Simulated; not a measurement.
PrIn3

```
CELL_PARAMETERS angstrom
4.70163 0.00000 0.00000
0.00000 4.70163 0.00000
0.00000 0.00000 4.70163
ATOMIC_POSITIONS crystal
Pr 0.00000 0.00000 0.00000
In 0.50000 0.50000 0.00000
In 0.50000 0.00000 0.50000
In 0.00000 0.50000 0.50000
```

Space group Pm-3m; computed pressure about −2 GPa in this cell; the SCF solution may not be the lowest one; no Hubbard U on the f states and no spin–orbit coupling; the program warned that an open shell was started evenly filled; spin-polarised.

The calculation used Kohn-Sham DFT of a periodic cell, PBEsol, built-in PAW.

Core electrons are frozen (PAW), and the valence fields are smoothed inside the atomic spheres.

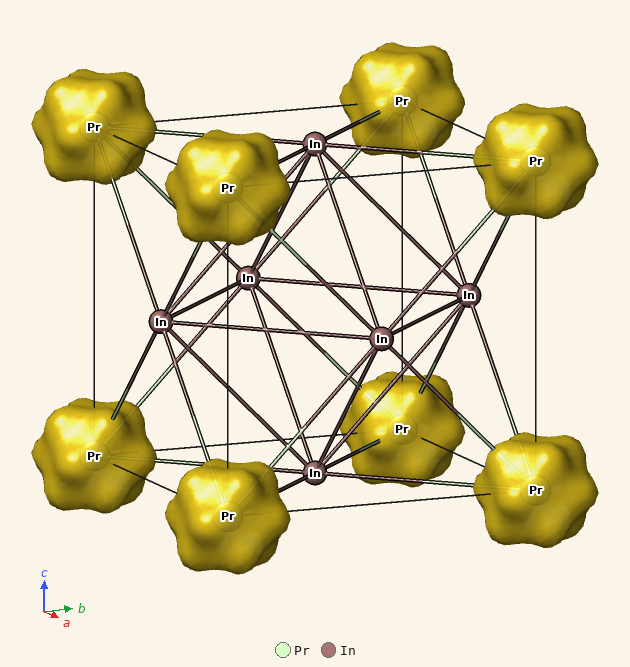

Figure 1. Isosurface of the spin density (up minus down) at +0.2 e/Å³ (yellow), seen slightly off an axis. Sticks mark near contacts.

Where is the spin, and how is it ordered?

Answer. The largest spin moments sit on Pr: +2.2 μB in one cell of 4 atoms: parallel main moments, as the calculation's own cell holds one site of this kind. The cell of the calculation (4 atoms) carries 2.3 μB of net spin moment.

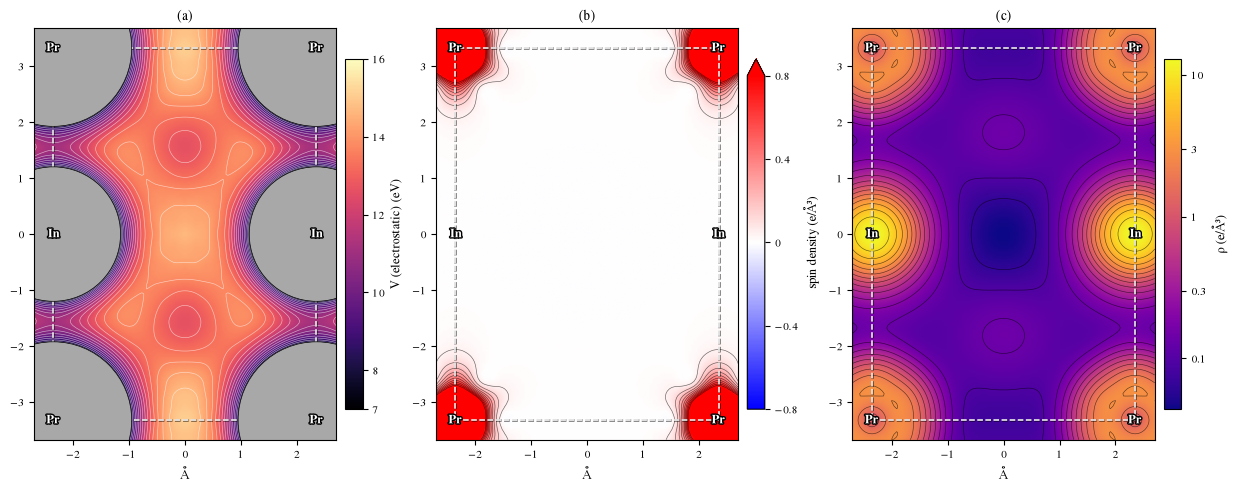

Figure 2. (a) electrostatic potential energy of an electron; (b) spin density; (c) valence electron density on the (101) plane of the conventional cell. Grey discs cover the atomic cores in the potential map.

What do the fields say about this system?

Answer. Atoms in the plane: Pr and In. Pr–In (3.32 Å): ρ at the midpoint is about 0.14 e/Å³. Between the atoms the lowest density in this plane is 0.04 e/Å³.

Timing: a run of the PBEsol single point behind this (4 atoms in its input) took 16 s of wall time on one thread of Intel Xeon at 2.3 GHz, with a peak memory of 0.46 GiB. Command: `dft run input.yaml --threads 1 --pin off --max-ram 3584MiB --backend cpu --events-out ev --progress --plain --runs-dir out`. The host was shared, and the program was a development build.
